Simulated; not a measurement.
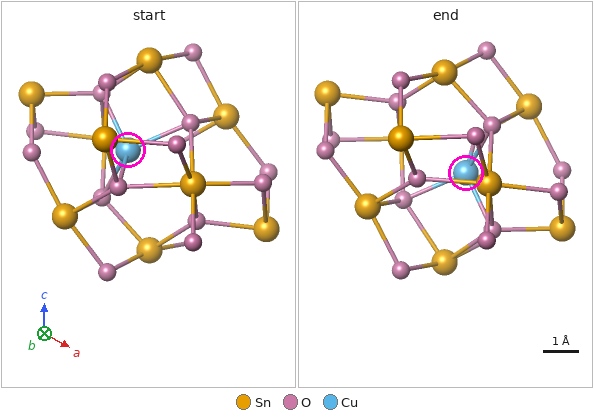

The two relaxed end points of a path for a defect cell of composition CuSn4O8 (13 atoms in the cell). A ball-and-stick model of the atoms within 4.4 Å of the middle of the path, seen along the b axis. The moving atom is ringed, with any periodic copies. Bonds to atoms that aren't drawn are left out.

Level of theory: DFT PBE, scalar-relativistic, plane waves, PAW.

The input:
```yaml
crystal:
  lattice:
    - [0.0, 4.8271903414, -3.2381522502]
    - [0.0, -4.8271903414, -3.2381522502]
    - [-4.8271903414, 0.0, 3.2381522502]
  atoms:
    - { symbol: Sn, position: [0.2560704156, 0.7692610585, 0.534721877] }
    - { symbol: Sn, position: [0.7318150767, 0.2241098787, 0.4653034403] }
    - { symbol: Sn, position: [-0.0191814669, 0.0181516226, -0.0104206665] }
    - { symbol: Sn, position: [0.5258658783, 0.4939642784, 0.0104206665] }
    - { symbol: O, position: [0.5482369434, 0.7559221036, 0.827681174] }
    - { symbol: O, position: [0.0624544016, 0.2388737988, 0.7770293602] }
    - { symbol: O, position: [0.9591756629, 0.7881696332, 0.2229349068] }
    - { symbol: O, position: [0.4254903176, 0.2232896396, 0.1723297006] }
    - { symbol: O, position: [0.5266866544, 0.2018300219, 0.7048909204] }
    - { symbol: O, position: [-0.0381776372, 0.6875013732, 0.6737186965] }
    - { symbol: O, position: [0.5110217374, 0.7908282622, 0.3262858139] }
    - { symbol: O, position: [-0.0058778784, 0.3245487553, 0.2950049936] }
    - { symbol: Cu, position: [0.1234846797, 0.6261769217, -2.52286e-05] }
basis:
  ecutwfc: 420
  xc_grid: 2
kpoints:
  mp_grid: { grid: [3, 3, 3], shift: [0.0, 0.0, 0.0] }
hamiltonian:
  xc: pbe
scf:
  occupations: { method: gaussian, width: 0.02 }
output:
  forces: true
neb:
  images: 3
  f_tol: 0.05
  max_iterations: 70
  order_check: false
  final_atoms:
    - { symbol: Sn, position: [0.2439295844, 0.7307389415, 0.465278123] }
    - { symbol: Sn, position: [0.7681849233, 0.2758901213, 0.5346965597] }
    - { symbol: Sn, position: [-0.0258658783, 0.0060357216, -0.0104206665] }
    - { symbol: Sn, position: [0.5191814669, 0.4818483774, 0.0104206665] }
    - { symbol: O, position: [0.5408243371, 0.7118303668, 0.7770650932] }
    - { symbol: O, position: [0.0745096824, 0.2767103604, 0.8276702994] }
    - { symbol: O, position: [0.9517630566, 0.7440778964, 0.172318826] }
    - { symbol: O, position: [0.4375455984, 0.2611262012, 0.2229706398] }
    - { symbol: O, position: [0.5058778784, 0.1754512447, 0.7049950064] }
    - { symbol: O, position: [-0.0110217374, 0.7091717378, 0.6737141861] }
    - { symbol: O, position: [0.5381776372, 0.8124986268, 0.3262813035] }
    - { symbol: O, position: [-0.0266866544, 0.2981699781, 0.2951090796] }
    - { symbol: Cu, position: [0.3765153203, 0.8738230783, 2.52286e-05] }
```

Run as
```bash
dft run input.yaml --threads 4 --pin off --max-ram 8192MiB --backend cpu --events-out ev --progress --plain --runs-dir out
```

### What barrier does the band find between them, and by what path?

The two ends have the same energy, and the highest point, image 2, lies 0.194 eV above the start. The Cu atom travels furthest, 1.62 Å from end to end, along [1 1 0], on a straight line. At the highest image its nearest neighbour (O) is 1.95 Å away, against 2.04 Å at the start, and the surrounding atoms stand up to 0.11 Å off the mean of their end positions. The band converged in 5 iterations. The largest component of the band force went from 0.85 to 0.031 eV/Å. The climbing image converged on the top of the path. Its curvatures weren't checked.

Energies of the converged images:

```csv
image,path (Å),E (eV)
0,0.00,0.000
1,0.47,0.081
2,0.94,0.194
3,1.41,0.081
4,1.88,0.000
```

The geometry at the top of the path:

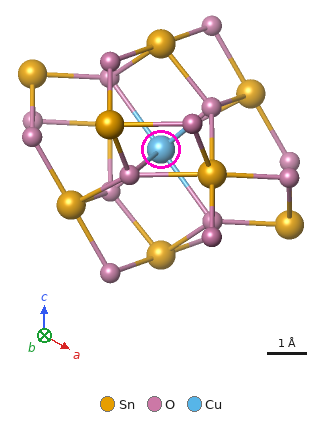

Limits of the set-up: the cell has an odd number of electrons but was run without spin polarisation; the periodic images lie only 5.8 Å apart, so the values are limited by the cell's size.

Cost: 26 s on 4 threads of AMD EPYC 9R45 96-Core Processor (Zen 5) (shared host), peak memory 1.2 GiB.
